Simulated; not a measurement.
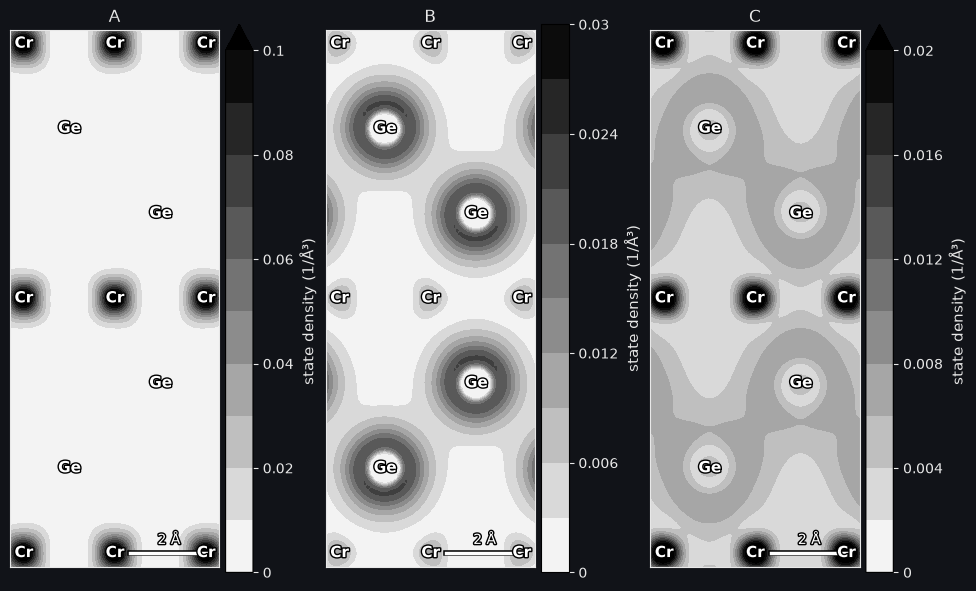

Cr$_{5}$Ge$_{3}$: densities of the states in three energy windows, on the (11̄0) plane of the conventional cell.

Space group I4/mcm; computed without spin polarisation. The cell comes from a database of computed structures, not from a measurement.

All numbers below come from DFT PBE, scalar-relativistic, plane waves, PAW.

The plotted fields are those of the smooth pseudo-waves, so they aren't physical inside the PAW spheres.

The windows, about the Fermi level, are −12.9 to −8.6 eV, −8.6 to −4.3 eV and 0.0 to +1.2 eV. Which panel shows which?

Answer. Panel A: 0.0 to +1.2 eV, the empty states just over the Fermi level, mainly Cr 3d (95 %).
Panel B: −12.9 to −8.6 eV, the lower third of the occupied valence band, mainly Ge 4s (55 %), Cr 4s (20 %) and Cr 3d (15 %).
Panel C: −8.6 to −4.3 eV, the middle third of the occupied valence band, mainly Ge 4p (50 %), Cr 3d (30 %) and Cr 4s (10 %).
The characters are Löwdin shares on a minimal set of atomic orbitals. At the bottom of an sp band the diffuse p orbitals of such a set take a share of s-like charge between the atoms, so the p share there is overstated.

Timing: of two timed runs behind this (inputs of 16 atoms), the shorter needed 1.7 min of wall time and the longer 2 min, on 4 threads of Arm Neoverse N1. Launch command: `dft run input.yaml --threads 4 --pin off --max-ram 8192MiB --backend cpu --events-out ev --progress --plain --runs-dir out`. The hosts were shared with other jobs. The program was a development build.
